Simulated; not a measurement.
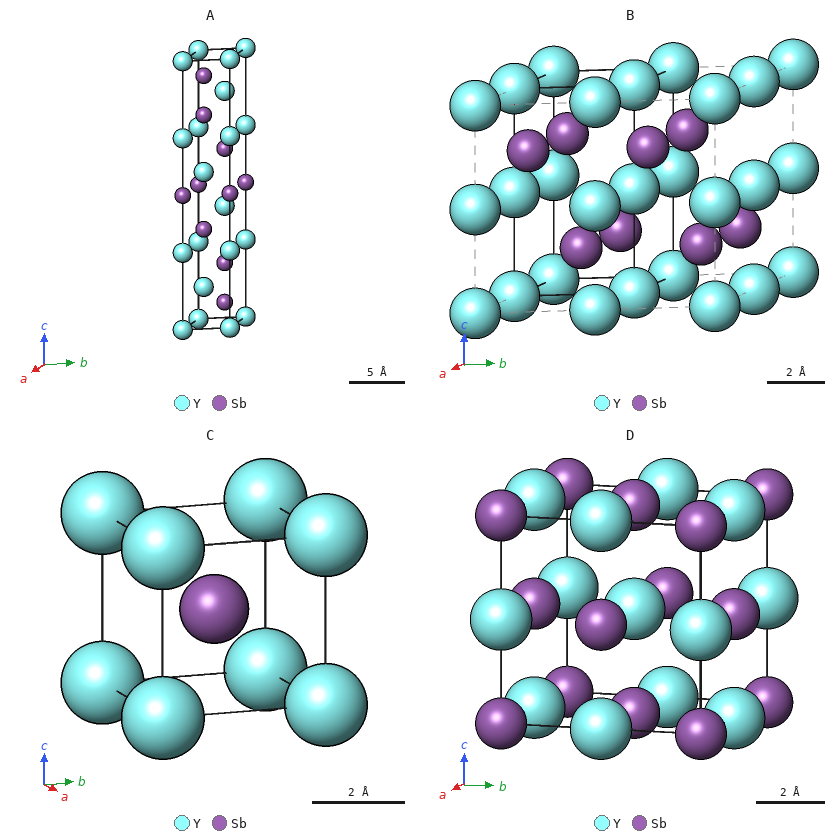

Four structures of YSb, each relaxed to rest (conventional cells in solid outline, small ones repeated, each panel with its own scale). Method: DFT PBE, scalar-relativistic, plane waves, PAW, without spin polarisation.

Give the type and space group of each panel.

A: 14 atoms a cell on a primitive hexagonal lattice, P-3m1; B: nickel arsenide (NiAs) type, P6_3/mmc; C: caesium chloride (CsCl, B2) type, Pm-3m; D: rock salt (NaCl type), Fm-3m.

Rank them by energy, lowest first.

D, then A (+45 meV/atom), B (+69 meV/atom) and C (+350 meV/atom), energies at zero smearing.

Collect the results in a table.

| panel | structure | E − E(lowest) (meV/atom) | volume (Å³/atom) | gap (eV) |
| --- | --- | --- | --- | --- |
| D | Fm-3m | 0 | 29.9 | metal |
| A | P-3m1 | 45 | 29.9 | metal |
| B | P6_3/mmc | 69 | 30.8 | metal |
| C | Pm-3m | 350 | 27.5 | metal |

Some of these may be structure types tried for this composition rather than known phases, and the most stable form need not be among them. Gaps are taken on the k-mesh, the band path or extra points of each run.

Wall times: PBE single point (2 atoms), 7.6 s; PBE cell relaxation (3 runs, 2 to 14 atoms), 15 s to 12 min each. They ran on one thread of Arm Neoverse V1 or Intel Xeon Platinum 8488C (Sapphire Rapids), where recorded. This isn't a like-for-like benchmark. Some hosts were shared, and the program was a development build.
